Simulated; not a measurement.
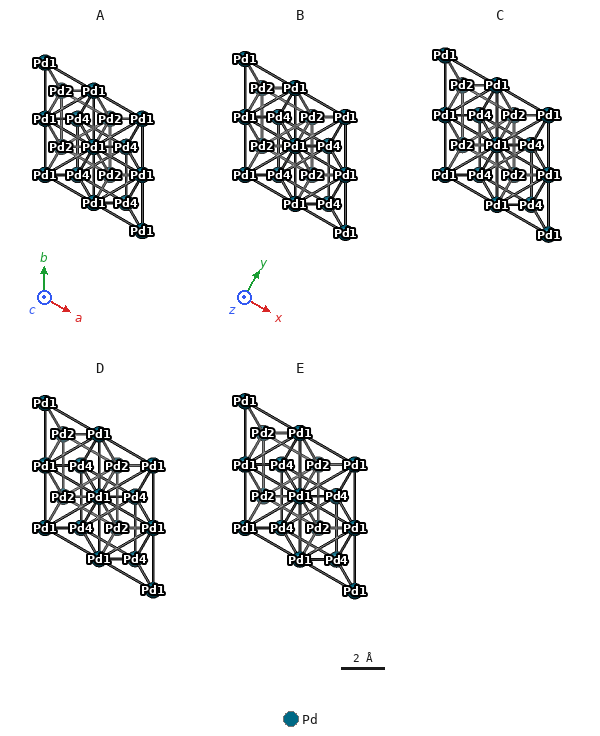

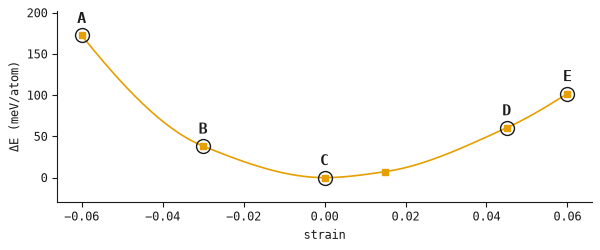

Crystalline Pd (P6_3/mmc): the cell is strained equally along x and y, with the atoms kept at their fractional coordinates. x, y and z are the Cartesian axes of the input. The lettered frames are marked on the plot. The picture is a ball-and-stick view of the cell of the calculation, repeated 2 × 2 × 1 with one cell outlined, seen along the c axis.

Computed with DFT PBE, scalar-relativistic, plane waves, PAW. (plane-wave cutoff 420 eV; k-point mesh 18 × 18 × 6; occupations gaussian; smearing width 0.15 eV; no spin polarisation). Energies (free energies at the smearing named) are counted from the relaxed crystal.

**Describe the profile.**

The lowest computed point lies at the strain 0.00 (0.0 meV/atom). The end points stand at 172.4 meV/atom (−0.06) and 102.0 meV/atom (0.06). The distortion keeps the space group P6_3/mmc. At the strain −0.06 the cell of the drawing goes a 2.780 → 2.613 Å, b 2.780 → 2.613 Å.

The computed points:

```
strain  ΔE (meV/atom)
−0.060          172.4
−0.030           38.3
 0.000            0.0
 0.015            7.3
 0.045           60.4
 0.060          102.0
```

Cost: 6 of the runs behind this (PBE single point; inputs of 4 atoms) took 12 to 14 s of wall time each (median 14 s), on one thread of Arm Neoverse V2. Launch command: `dft run input.yaml --threads 1 --pin off --max-ram 2560MiB --backend cpu --events-out ev --progress --plain --runs-dir out`. The hosts were shared, and the program was a development build.
